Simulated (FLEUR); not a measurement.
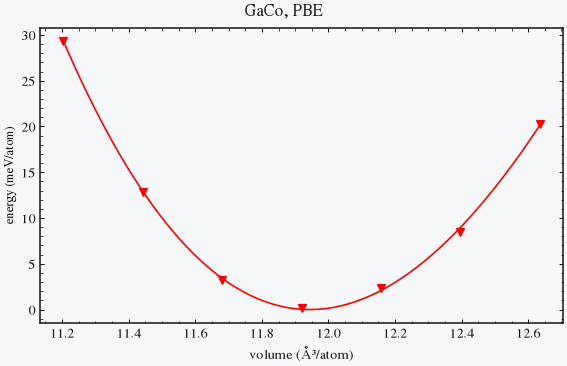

The plot gives the computed energy against volume for GaCo, space group Pm-3m (No. 221).

The given structure:
```
Ga Co
1.0
     2.87800    0.00000    0.00000
     0.00000    2.87800    0.00000
     0.00000    0.00000    2.87800
Ga Co
1 1
Direct
  0.50000 0.50000 0.50000
  0.00000 0.00000 0.00000
```

How it was computed, with FLEUR MaX-R8.1 (later development tree): all-electron LAPW DFT, collinear spins; energies at scaled volumes of the given cell, shape and fractions fixed, counted from the fit's minimum, third-order Birch-Murnaghan fit. Level: PBE, collinear spin.

- k mesh: 9×9×9
- occupations: Fermi–Dirac
- smearing width: 0.05 eV
- potentials: all electron
- program settings: basis FLAPW, kmax 4.06 1/bohr

This calculation gives: equilibrium volume 11.94 Å³/atom and bulk modulus 180 GPa.

Now Ga is replaced by Fe on all its sites, which gives FeCo in the same structure. Predict the effect.

The equilibrium volume falls from 11.94 to 11.46 Å³/atom (−4.0 %) and the bulk modulus rises from 180 to 189 GPa (+5.0 %).

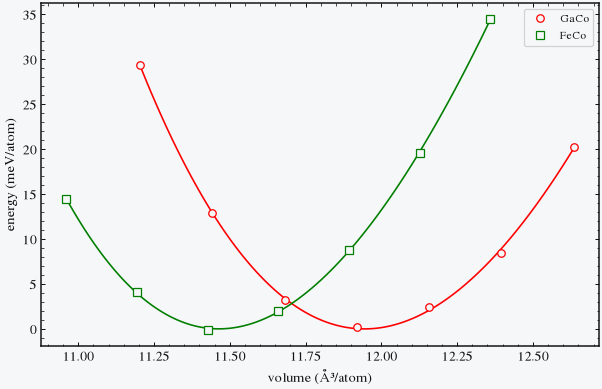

The two results together.

V0 and the bulk modulus come from third-order Birch–Murnaghan fits.
